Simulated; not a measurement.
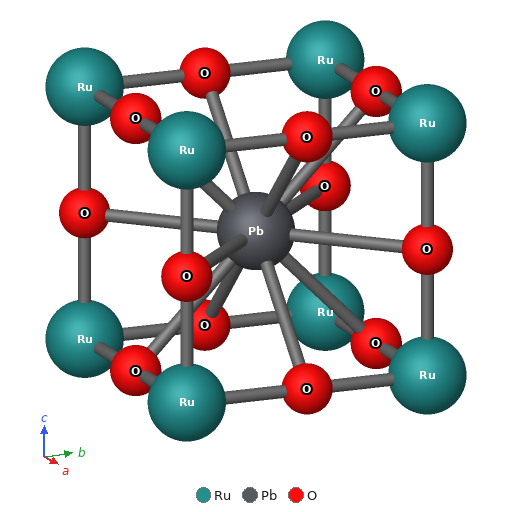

System: RuPbO₃, space group Pm-3m (No. 221). The picture shows the cell.

Structure:
```yaml
crystal:
  lattice:
    - [4.00014, 0.00000, 0.00000]
    - [0.00000, 4.00014, 0.00000]
    - [0.00000, 0.00000, 4.00014]
  atoms:
    - { symbol: Ru, position: [0.00000, 0.00000, 0.00000] }
    - { symbol: Pb, position: [0.50000, 0.50000, 0.50000] }
    - { symbol: O, position: [0.00000, 0.00000, 0.50000] }
    - { symbol: O, position: [0.00000, 0.50000, 0.00000] }
    - { symbol: O, position: [0.50000, 0.00000, 0.00000] }
```

Input of one of the runs behind the figure:
```
crystal:
  lattice:
    - [4.000143, 0.0, 0.0]
    - [0.0, 4.000143, 0.0]
    - [0.0, 0.0, 4.000143]
  atoms:
    - { symbol: Ru, position: [0.0, 0.0, 0.0], spin: 1.0 }
    - { symbol: Pb, position: [0.5, 0.5, 0.5] }
    - { symbol: O, position: [0.0, 0.0, 0.5] }
    - { symbol: O, position: [0.0, 0.5, 0.0] }
    - { symbol: O, position: [0.5, 0.0, 0.0] }
basis:
  ecutwfc: 500
kpoints:
  mp_grid: { grid: [10, 10, 10] }
hamiltonian:
  xc: r2scan
scf:
  occupations: { method: gaussian, width: 0.1 }
  lower_state_search: "off"
output:
  forces: true
  stress: true
  eigenvalues: true
  populations: true
magnetization:
  spin_polarized: true
```

Launched with:
```bash
dft run input.yaml --threads 1 --pin off --max-ram 2560MiB --backend cpu --events-out ev --progress --plain --runs-dir out
```

How it was computed, with an electronic-structure code: several magnetic starts of one crystal ranked at fixed atoms, signs over the magnetic atoms (u up, d down), a propagation vector with a half doubling the cell with reversed moments; plane-wave DFT of a periodic cell. Level: r2SCAN.

cell charge 0 e; exact exchange fraction 0; potentials PAW default; wave cutoff 500 eV; k mesh 10x10x10; occupation rule Gaussian; occupation width 0.1 eV.

The k mesh is that of the cell as given; doubled cells use half as many points along the doubled vectors; key: 1 = non-magnetic; 2 = ferromagnetic; 3 = antiferromagnetic doubled q=(0 0 1/2).

Describe the result: the energy above the lowest of each magnetic start.

Among these starts the lowest is no. 2; the next, no. 3, is 16.6 meV/atom higher.

| magnetic start | energy above the lowest (meV/atom) | largest site moment (μB) | final order |
| --- | --- | --- | --- |
| no. 1 | 59.6 | 0.000 | non-magnetic |
| no. 2 | 0.0 | 1.276 | ferromagnetic |
| no. 3 | 16.6 | 1.042 | antiferromagnetic |

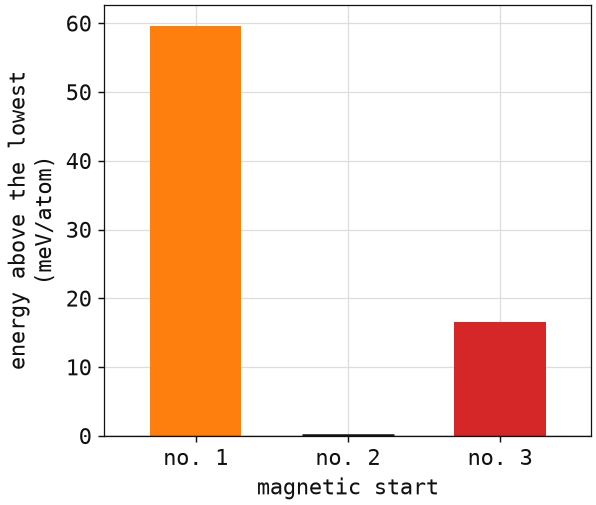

Caveats: not tested for a lower state; the state may not be the lowest.

Timing: 3 timed runs behind this (r2SCAN single point; inputs of 5 to 10 atoms) took 11 s to 1.9 min of wall time each, on one thread of Intel Xeon at 2.6 GHz (Ice Lake). The hosts were shared, so the times are rough. The program was a development build.
